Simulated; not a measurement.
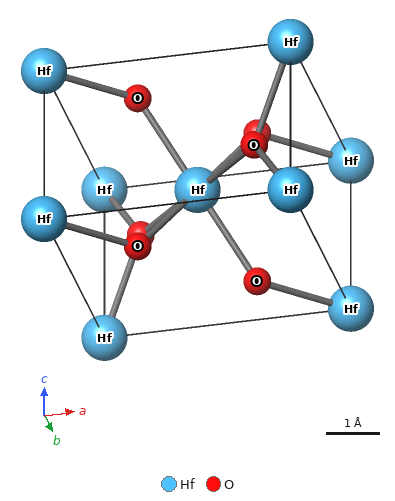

Lattice vibrations of crystalline HfO2, space group P4₂/mnm (No. 136), at the zone centre. The picture is a ball-and-stick view of the cell of the calculation, seen from a free direction.

Level of theory: DFT r2SCAN, scalar-relativistic, plane waves, PAW. Set-up: plane-wave cutoff 500 eV; k-point mesh 6 × 6 × 8; occupations gaussian; smearing width 0.05 eV; no spin polarisation.

Frequencies are those without the non-analytic (LO–TO) term.

Question: Give the spectrum at this point.

Answer: The calculation's cell holds 6 atoms, so there are 15 optical modes, in 11 levels. The optical modes span 2B₁u + B₁g + 3E_u + A₂u + A₂g + E_g + A₁g + B₂g. No level is unstable.

```tsv
level	symmetry	frequency (cm⁻¹)	activity
1	B₁u	96	silent
2	B₁g	127	Raman-active
3	E_u	213	infrared-active
4	E_u	220	infrared-active
5	A₂u	275	infrared-active
6	A₂g	399	silent
7	B₁u	421	silent
8	E_u	463	infrared-active
9	E_g	485	Raman-active
10	A₁g	633	Raman-active
11	B₂g	801	Raman-active
```

The modes drawn as arrows (one member of each degenerate set), 6 of the levels:

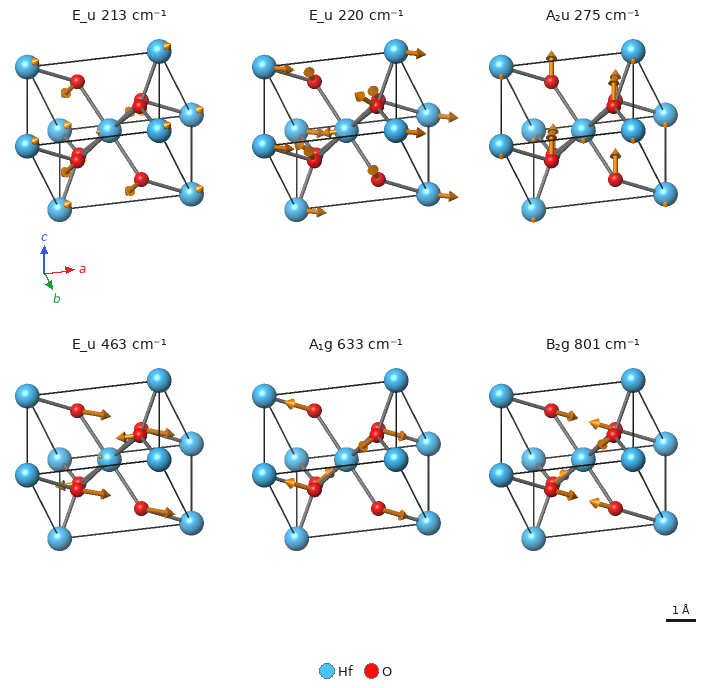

Cost: a run of the r2SCAN phonon calculation behind this needed 3.2 min of wall time on 2 threads of Arm Neoverse V2, with a peak memory of 1.1 GiB. The command was `dft run input.yaml --threads 2 --pin off --max-ram 5120MiB --backend cpu --events-out ev --progress --plain --runs-dir out`. The host was shared, so the time is rough. The program was a development build.
